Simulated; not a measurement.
## SiO2: single-point calculation

System: SiO2 (P1, 18 atoms in the cell).
Method: DFT PBE, scalar-relativistic, plane waves, PAW, no spin polarisation.

The structure derives from an entry of the Crystallography Open Database. It belongs to a series of runs on one base structure; here: the crystal above the cut slid by 0.7 of the vector 0 a1 + 1 a2 (5.020 Å). Figures and captions count atoms from 1; the log counts them from 0 in places.

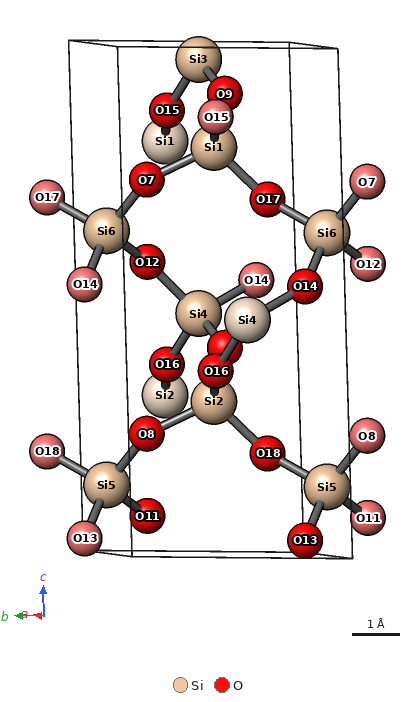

*The structure as given in the input (ball-and-stick view of the cell of the calculation, set on other vectors, seen at an oblique angle; neighbours outside the cell are drawn fainter; atoms are numbered from 1 in the order of the input). An atom can appear more than once, as a periodic image.*

Near neighbours in the periodic cell (some may lie outside the picture): Si has 4 O at 1.63 Å; Si has 2 O at 1.63 Å; O has 2 Si at 1.63 Å; O has 1 Si at 1.63 Å.

### Input file
```yaml
crystal:
  lattice:
    - [-5.020140861, 0.0, 0.0]
    - [-2.5100704305, -4.3475695162, 0.0]
    - [-1.7570493013, -3.0432986613, 11.0179216942]
  atoms:
    - { symbol: Si, position: [0.5234851615, -0.5609566667, 0.8013666667] }
    - { symbol: Si, position: [0.5234851615, -0.2109566667, 0.3013666667] }
    - { symbol: Si, position: [0.4765148385, -0.1541381718, 0.9680333333] }
    - { symbol: Si, position: [0.4765148385, 0.1958618282, 0.4680333333] }
    - { symbol: Si, position: [1.0, 0.3822248385, 0.1347] }
    - { symbol: Si, position: [1.0, 0.0322248385, 0.6347] }
    - { symbol: O, position: [0.8413145012, 0.2280298654, 0.7374200325] }
    - { symbol: O, position: [0.8413145012, 0.5780298654, 0.2374200325] }
    - { symbol: O, position: [0.4144616106, 0.2084538118, 0.9040866991] }
    - { symbol: O, position: [0.4144616106, 0.5584538118, 0.4040866991] }
    - { symbol: O, position: [0.7442238881, 0.3649342546, 0.0707533658] }
    - { symbol: O, position: [0.7442238881, 0.0149342546, 0.5707533658] }
    - { symbol: O, position: [0.1586854988, 0.5631524121, 0.0319799675] }
    - { symbol: O, position: [0.1586854988, 0.2131524121, 0.5319799675] }
    - { symbol: O, position: [0.5855383894, -0.3499431987, 0.8653133009] }
    - { symbol: O, position: [0.5855383894, 5.68013e-05, 0.3653133009] }
    - { symbol: O, position: [0.2557761119, -0.3303671452, 0.6986466342] }
    - { symbol: O, position: [0.2557761119, 0.0196328548, 0.1986466342] }
basis:
  ecutwfc: 420
kpoints:
  mp_grid: { grid: [5, 5, 2] }
hamiltonian:
  xc: pbe
scf:
  occupations: { method: gaussian, width: 0.05 }
output:
  forces: true
  stress: true
  eigenvalues: true
  write_density: true
  write_potential: true
  elf: true
  volumetric_format: npy
```

Run as:
```bash
dft run input.yaml --threads 2 --pin off --max-ram 5120MiB --backend cpu --events-out ev --progress --plain --runs-dir out
```

### The program's output
```
Engine: dft, x86_64-unknown-linux-gnu
Pseudopotentials: kind: paw
Pseudopotential: Si, paw, valence charge 4, recommended cutoff 420 eV (normal), Si.paw
Pseudopotential: O, paw, valence charge 6, recommended cutoff 420 eV (normal), O.paw
Functional definition: PBE
  parameter kappa = 0.804
  parameter beta = 0.06672455060314922
  exchange = pbe_x(kappa = kappa, mu = beta*pi^2/3)
  correlation = pbe_c(beta = beta)
Crystal: 18 atoms, lattice volume = 240.471 Å³
Basis set: ecut = 420 eV, 4733 PW (Γ), exchange–correlation on 72×72×160 points (8 copies of the dense FFT grid, shifted against one another)
Bands: 66, of which v1, the nominal top of the filled ones, is band 48 counted from 1 (47 counted from 0)
Symmetry: 1 space group operations
Space group: P1 (ITA 1), of the structure as read, at distance tolerance 6.2e-5 Å
k-points: 26 of 50 (time reversal used)
Non-local potential: Si, projectors of the file, l = 0: 2, l = 1: 2, l = 2: 2
Non-local potential: O, projectors of the file, l = 0: 2, l = 1: 2, l = 2: 1
PAW form: soft (Blöchl's): semilocal exchange-correlation on the pseudo side does not see the compensation charge
PAW one-centre angular grid: Si, 110 points (default); XC on 64 Gauss nodes
PAW one-centre angular grid: O, 110 points (default); XC on 64 Gauss nodes
Initial density: superposition of atomic densities (neutral atoms: chi_scale 0, normalization atom), corrected by the library's trained network
Initial wavefunctions: pseudopotential atomic-orbital guess
Functional: x = pbe(κ = 0.804, μ = 0.2195149727645171), c = pbe(β = 0.06672455060314922)
SCF iter   1: F=—  HF=-10637.403829 eV  |F-HF|=—  |Δ(HF+E_count)|=         —  Δρ=5.64e-3  dr2=9.20e-2  ethr=1.77e-3  ⟨swp⟩=6.0  Hψ=8297  notcnv=0  defer=258
preconditioner: auto → Resta (q_TF=auto, 2.341 Å⁻¹)  ε∞=3.2  [insulator: Δε(μ)=0.627 eV  Ē_g=15.715 eV  σ=0.050 eV  W_gap=1.00  n_scr=46 (ndim 8)  ℏωp=23.5 eV  f_vac=0.128  D(μ)=0.00/eV (n_scr^D=0)  ε∞_Penn≈3.2]
SCF iter   2: F=—  HF=-10637.390144 eV  |F-HF|=—  |Δ(HF+E_count)|=   1.37e-2  Δρ=3.56e-3  dr2=4.15e-2  ethr=9.59e-5  ⟨swp⟩=2.0  Hψ=2622  notcnv=0  defer=342
SCF iter   3: F=—  HF=-10637.387709 eV  |F-HF|=—  |Δ(HF+E_count)|=   2.44e-3  Δρ=3.91e-3  dr2=4.09e-2  ethr=4.33e-5  ⟨swp⟩=2.0  Hψ=2446  notcnv=0  defer=342
SCF iter   4: F=—  HF=-10637.382043 eV  |F-HF|=—  |Δ(HF+E_count)|=   5.67e-3  Δρ=8.43e-4  dr2=1.95e-3  ethr=4.26e-5  ⟨swp⟩=2.0  Hψ=2432  notcnv=0  defer=342
SCF iter   5: F=—  HF=-10637.381777 eV  |F-HF|=—  |Δ(HF+E_count)|=   2.67e-4  Δρ=4.34e-4  dr2=4.04e-4  ethr=2.03e-6  ⟨swp⟩=2.1  Hψ=2064  notcnv=0  defer=346
SCF iter   6: F=—  HF=-10637.381740 eV  |F-HF|=—  |Δ(HF+E_count)|=   3.62e-5  Δρ=1.74e-4  dr2=6.78e-5  ethr=4.21e-7  ⟨swp⟩=2.0  Hψ=2355  notcnv=0  defer=346
SCF iter   7: F=—  HF=-10637.381505 eV  |F-HF|=—  |Δ(HF+E_count)|=   2.35e-4  Δρ=5.23e-5  dr2=5.47e-6  ethr=7.06e-8  ⟨swp⟩=2.0  Hψ=2105  notcnv=0  defer=346
SCF iter   8: F=—  HF=-10637.381509 eV  |F-HF|=—  |Δ(HF+E_count)|=   3.94e-6  Δρ=2.14e-5  dr2=9.53e-7  ethr=5.70e-9  ⟨swp⟩=2.0  Hψ=2275  notcnv=0  defer=346
SCF iter   9: F=-10637.381510 eV  HF=-10637.381510 eV  |F-HF|=6.29e-8  |Δ(HF+E_count)|=   5.94e-7  Δρ=6.20e-6  dr2=8.38e-8  ethr=1.04e-10  ⟨swp⟩=19.0  Hψ=15783  notcnv=0
SCF 1 converged in 9 iterations: F = -10637.381510 eV  dr2 = 8.38e-8
  greatest PAW one-centre occupation: 0.876 electrons in one spin orbital (limit 2), on the O atom at site 10 (counted from 0), in its partial waves of l = 0
```

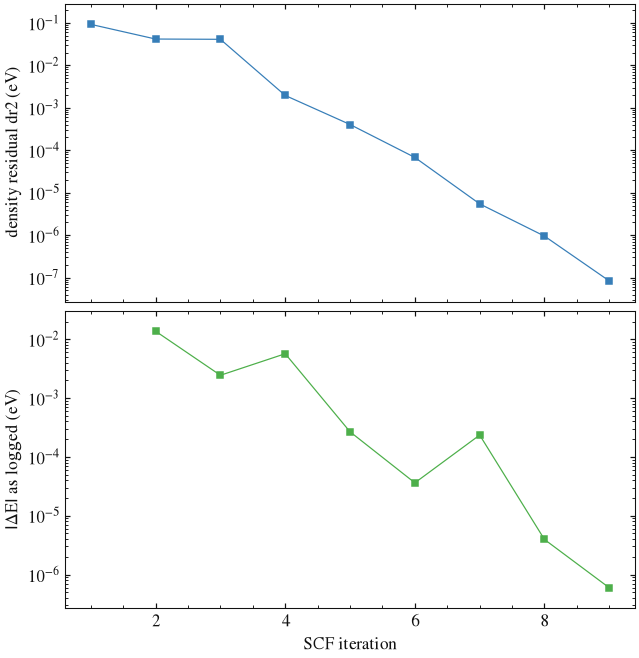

*Convergence of the self-consistent field: density residual dr2 and size of the energy change against the SCF iteration.*

The residual falls at every step.

```
SCF converged after 9 iterations
Free energy (F): -10637.381510 eV
Harris-Foulkes:  -10637.381510 eV  (|F-HF|=6.29e-8)
Internal energy: -10637.381510 eV  (E = F + TS)
E sigma→0 (E₀):  -10637.381510 eV
Fermi energy:    3.832968 eV
--- Per-component energies (eV) ---
  E_band       = -432.359198
  E_kinetic    = 2394.250239
  E_local      = -6004.039399  (includes V_loc(G=0)·N_el)
  E_nonlocal   = 718.529573
  E_hartree    = 2164.173301
  E_xc         = -1219.609047
  E_vxc        = -1414.708143  (∫ρ·V_xc dr)
  E_paw        = -4983.131009  (= ΣΔE_a)
  E_vpaw       = -454.775037  (= ΣTr[D̂ρ^β])
  E_aug_tail   = 0.030786  (compensation charges beyond the density's cutoff)
  E_ewald      = -3707.585954
  E_smearing   = -0.000000  (= −TS)
  E_closure    = 0.000000  (closes the sum)
  Σ components = -10637.381510   (vs F -10637.381510, Δ=0.00e0)
--- Forces (eV/Å), atoms counted from 1 ---
  atom   1  Si    -0.46471223    -0.69051082    -0.48295311
  atom   2  Si    -0.50058797     0.48221114    -0.06992115
  atom   3  Si     0.84070491     4.35901081     0.91612077
  atom   4  Si    -0.02718146    -0.03890260    -0.41470227
  atom   5  Si    -0.91589446    -1.42383351    -0.46321613
  atom   6  Si     0.04400237     0.02741458    -0.37912755
  atom   7  O      0.09281272    -0.16453455     0.30081506
  atom   8  O      0.23226098    -0.53906711     0.94183296
  atom   9  O      0.86432870     2.31689973     0.90225875
  atom  10  O      0.10526872     0.01067227     0.20668411
  atom  11  O     -0.06508249    -2.33145545    -0.22921175
  atom  12  O     -0.10628252     0.00497794     0.18613642
  atom  13  O     -0.34909063    -2.10706052    -0.45475966
  atom  14  O      0.11512611     0.01911042     0.22616823
  atom  15  O      0.19970724    -0.93584885    -1.50533616
  atom  16  O      0.05596747    -0.10410803     0.17806401
  atom  17  O     -0.01486403     0.22703371     0.24415748
  atom  18  O     -0.10650184     0.88796041    -0.10296091
  max |Σ_I F_I| component: 4.91e-5 eV/Å
--- Stress (GPa, compression-positive) ---
       -1.278560      -1.700126      -2.014737
       -1.700128      -4.014675      -3.029384
       -2.014736      -3.029395       1.654864
  P = ⅓ Tr σ = -1.2128 GPa (-12.128 kbar)
--- Band table (eV; the first three rows and the last of 26) ---
  k-point 0: bands = ["-17.4347", "-16.9313", "-16.5722", "-15.9962", "-15.6981", "-15.4879", "-15.4497", "-15.2602", "-15.0447", "-14.8657", "-13.9838", "-12.7065", "-7.3791", "-6.5310", "-5.5886", "-4.5166", "-3.9323", "-3.6940", "-3.6371", "-3.3862", "-3.0855", "-2.7308", "-1.8895", "-1.1770", "-1.0107", "-0.9379", "-0.8057", "-0.6217", "-0.4502", "-0.3766", "-0.2149", "0.0718", "0.0923", "0.2536", "0.3756", "0.4140", "0.4948", "0.7018", "0.9717", "1.2092", "1.4093", "1.5295", "1.6640", "1.7459", "1.9176", "2.2566", "3.1390", "3.4239", "4.1467", "7.5204", "8.2079", "9.2729", "10.2078", "10.7567", "11.0458", "11.1830", "11.2901", "11.7845", "12.3876", "12.5357", "12.6655", "13.0179", "13.1814", "13.4783", "13.8308", "13.9699"]
  k-point 1: bands = ["-17.4266", "-16.9794", "-16.4824", "-16.0550", "-15.7342", "-15.4865", "-15.4034", "-15.2601", "-15.0447", "-14.8647", "-13.9876", "-12.7066", "-7.3663", "-6.5714", "-5.5333", "-4.5443", "-3.9659", "-3.6633", "-3.6282", "-3.3657", "-3.1550", "-2.6805", "-1.8932", "-1.1841", "-1.0157", "-1.0122", "-0.7696", "-0.6422", "-0.3956", "-0.1989", "-0.1433", "-0.0907", "-0.0335", "0.2440", "0.3347", "0.4566", "0.6030", "0.7800", "0.8269", "1.2910", "1.4045", "1.4700", "1.6438", "1.7069", "1.9601", "2.2521", "3.1448", "3.4270", "4.1699", "7.5123", "8.1571", "9.3740", "10.1538", "10.7778", "10.9647", "11.2340", "11.4077", "11.8040", "12.0927", "12.4928", "12.6323", "13.1984", "13.3323", "13.4764", "13.6939", "14.0833"]
  k-point 2: bands = ["-17.3242", "-16.8850", "-16.4835", "-16.0708", "-15.7678", "-15.5936", "-15.4260", "-15.2661", "-15.1369", "-14.9318", "-13.9634", "-12.7107", "-7.0835", "-6.3845", "-5.4972", "-4.7605", "-4.0109", "-3.7345", "-3.5413", "-3.3988", "-2.9820", "-2.8651", "-1.7680", "-1.2748", "-1.1545", "-1.0200", "-0.8136", "-0.6420", "-0.4750", "-0.2514", "-0.1619", "-0.0664", "0.0457", "0.1952", "0.3121", "0.4933", "0.5911", "0.7735", "0.9704", "1.1624", "1.2870", "1.5078", "1.5946", "1.7159", "1.9103", "2.2870", "3.2136", "3.4492", "4.3379", "7.5490", "8.6153", "9.5512", "10.4188", "10.6932", "11.1421", "11.2352", "11.4842", "11.7010", "12.1524", "12.5195", "12.6349", "12.7236", "13.0695", "13.3885", "13.6212", "13.8843"]
  k-point 25: bands = ["-17.1495", "-16.6586", "-16.4841", "-16.0663", "-15.9465", "-15.6640", "-15.5657", "-15.4034", "-15.1257", "-15.0058", "-13.8838", "-12.8399", "-6.7126", "-6.1274", "-5.3778", "-4.5910", "-4.3758", "-4.0449", "-3.5950", "-3.2589", "-2.9809", "-2.7407", "-1.8972", "-1.4501", "-1.1570", "-0.9248", "-0.8160", "-0.6195", "-0.4123", "-0.3622", "-0.0864", "-0.0363", "0.0478", "0.1738", "0.3566", "0.5149", "0.6485", "0.8190", "0.9059", "1.0983", "1.3267", "1.3371", "1.4834", "1.6659", "1.8769", "2.4927", "3.0445", "3.1934", "4.5721", "7.3868", "10.0790", "10.4479", "10.7487", "10.9161", "11.3718", "11.5022", "11.8365", "11.9807", "12.1702", "12.2261", "12.3517", "12.4644", "12.6135", "13.1537", "13.2272", "13.3361"]
```

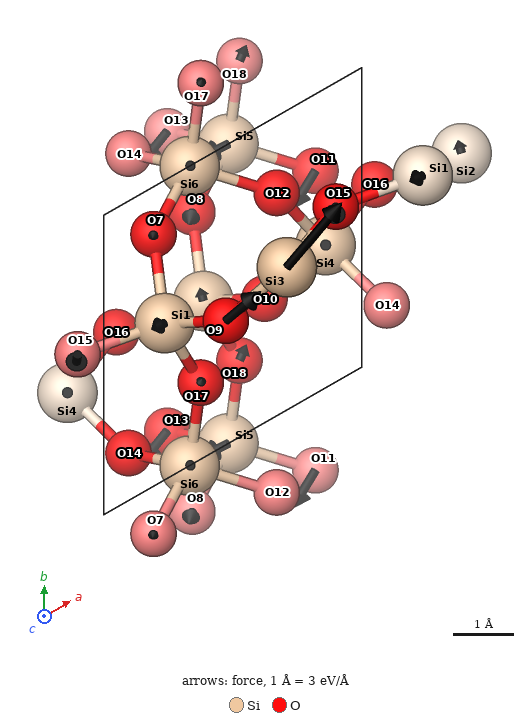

*Forces on the atoms as black arrows (ball-and-stick view of the cell of the calculation, set on other vectors, along the c axis; neighbours outside the cell are drawn fainter; atoms are numbered from 1 in the order of the input); the smallest are left out.*

The largest act on Si3 (4.53 eV/Å); O9 (2.63 eV/Å); O11 (2.34 eV/Å); O13 (2.18 eV/Å), among others. The geometry is not a stationary point of this energy.

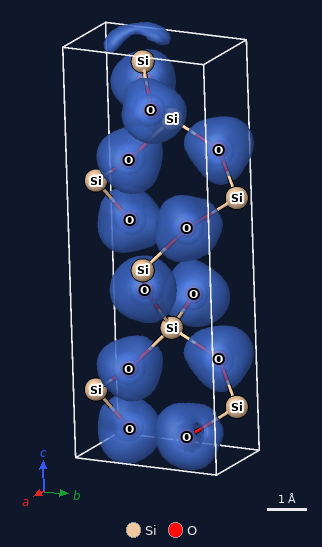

*Isosurface of the ELF at 0.75 (blue), seen slightly off an axis. Only the valence region is drawn (cores and ρ < 0.01 e/Å³ removed). Sticks mark near contacts. The outline is the cell set on symmetry axes.*

Profiles from the grid: Si–O (1.63 Å): the ELF peaks at about 0.85 between the atoms, which marks a shared but strongly polarised pair. The fields are those of the smooth PAW valence density.

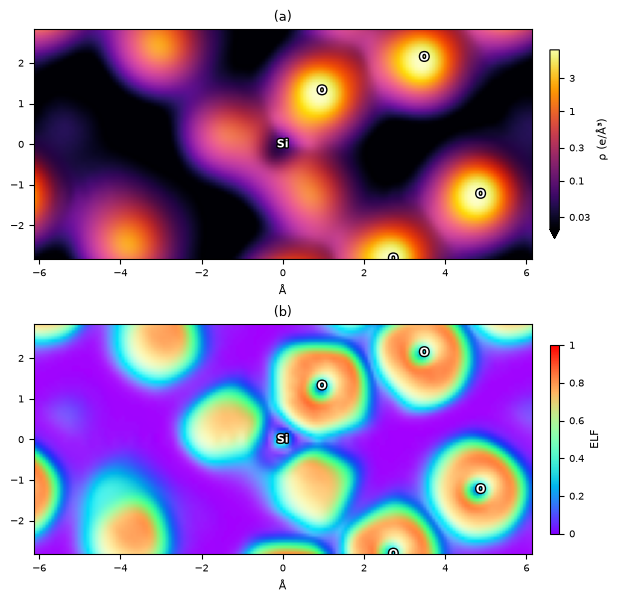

*(a) valence electron density; (b) electron localisation function on the (111) plane of the conventional cell.*

Atoms in the plane: Si and O. Away from the nuclei the density in this plane falls to 0.006 e/Å³ at its lowest.

### Key numbers

| quantity | value |
| --- | --- |
| outcome | converged |
| space group (tolerance 0.01 Å) | P1 (1) |
| electrons treated | 96 |
| free energy | −10637.3815 eV |
| Fermi energy | 3.833 eV |
| gap on the k-point mesh | 0.63 eV |
| pressure | −1.21 GPa |
| largest force (length of the vector) | 4.533 eV/Å |
| hardware | 2 threads of Intel Xeon (Granite Rapids), 192 GiB of memory available, shared host |
| wall time | 16 s (CPU time 30 s) |
| peak memory | 0.68 GiB |
